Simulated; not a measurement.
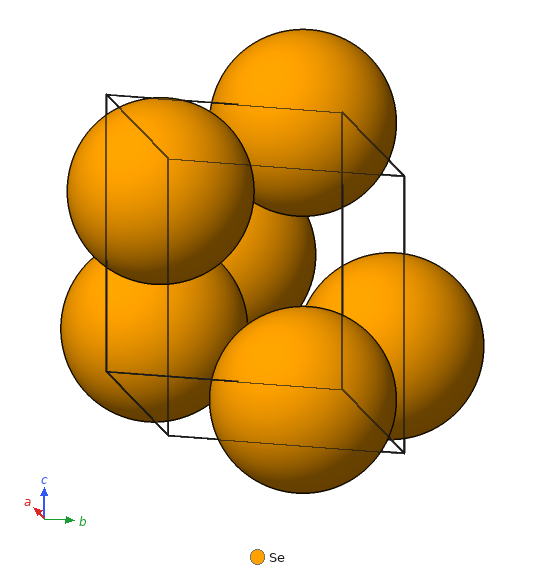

Crystal structure, space-filling style, seen from a general direction. Thin lines show the conventional unit cell, with boundary atoms drawn in all their periodic places.

Se, space group P3_121 (No. 152), a = 4.29 Å, b = 4.29 Å, c = 5.04 Å, α = 90.00°, β = 90.00°, γ = 120.00°.

Calculation details: unnamed code, G0W0 on PBE, plane waves, PAW; an energy cutoff of 420 eV, k-grid 6×6×4, no spin polarisation.

### Classify it as metallic or gapped, with the value.

A semiconductor with a GW gap of 1.48 eV on the k-mesh; by the Kohn–Sham levels that the GW step starts from, with a gap of 0.84 eV, indirect; the smallest direct gap is 0.98 eV.

Starting structure: a structure listed in the Materials Project. Earlier steps of the study may have refined or changed the cell and positions. It went into a calculation with the program.

The run behind this (3 atoms in its input) took 90 s of wall time on one NVIDIA H100 GPU, with 4 threads of AMD EPYC 7R13 (Zen 3). The host was shared, so the time is rough. The program was a development build.
